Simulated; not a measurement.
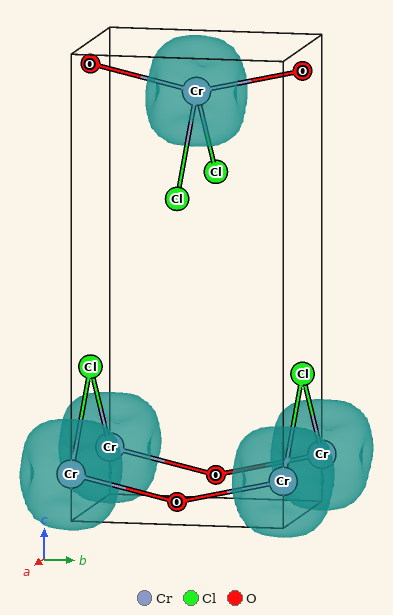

*CrClO. Isosurface of the spin density at +0.15 e/Å³ (teal), seen slightly off an axis. Sticks mark near contacts.*

Space group Pmmn; a structure from a database of computed crystals, not necessarily the ambient phase; changed on purpose from its base cell (volume × 1.03, shape and atoms relaxed); spin-polarised.

Method: DFT PBEsol, scalar-relativistic, plane waves, PAW.

In a PAW calculation such maps are meaningful between the atoms, not at the nuclei.

> Where is the spin, and how is it ordered?

The spin density sits on Cr: +2.4 μB (×2) in one cell of 6 atoms: parallel moments (a ferromagnetic arrangement) in this solution. The cell of the calculation (6 atoms) carries 6.0 μB of net spin moment.

Run time: the PBEsol fixed-volume relaxation behind this (6 atoms in its input) needed 3.4 min of wall time on 2 threads of Intel Xeon Platinum 8488C (Sapphire Rapids), with a peak memory of 1.1 GiB. The host was shared, and the program was a development build.
